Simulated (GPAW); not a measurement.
System: bcc Pb, space group Im-3m (No. 229), 1 atom in the primitive cell.

```cif
data_structure
_symmetry_space_group_name_H-M 'Im-3m'
_symmetry_Int_Tables_number 229
_cell_length_a 3.9593
_cell_length_b 3.9593
_cell_length_c 3.9593
_cell_angle_alpha 90.000
_cell_angle_beta 90.000
_cell_angle_gamma 90.000
_cell_volume 62.07
loop_
_atom_site_label
_atom_site_type_symbol
_atom_site_symmetry_multiplicity
_atom_site_Wyckoff_symbol
_atom_site_fract_x
_atom_site_fract_y
_atom_site_fract_z
_atom_site_occupancy
Pb1 Pb 2 a 0.00000 0.00000 0.00000 1
```

Method: LDA, the program's PAW data sets (release 1.2.1) made for this functional, no spin polarisation, no spin-orbit coupling, 9×9×9 k mesh, 600 eV cutoff, Fermi-Dirac smearing of 0.05 eV (GPAW).

What will the band structure look like? The path is Γ–H–N–Γ–P–H|P–N.

A metal: 3 bands cross the Fermi level along this path. Bands cross the Fermi level on every line of the path. At N the nearest levels lie 3.97 eV below and 3.27 eV above the Fermi level.

Spin-orbit coupling is left out, which matters for Pb. The cell is at −4 GPa in this functional. This isn't the form of Pb at room conditions, which is fcc.

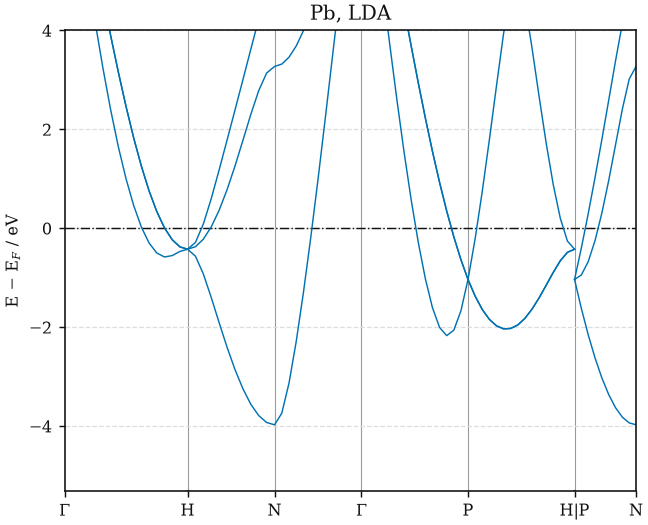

Band structure. Energies are counted from the Fermi level.

Cost: the LDA band structure behind this needed 22 s of wall time on one thread of Arm Neoverse V1. The host was shared with other jobs.
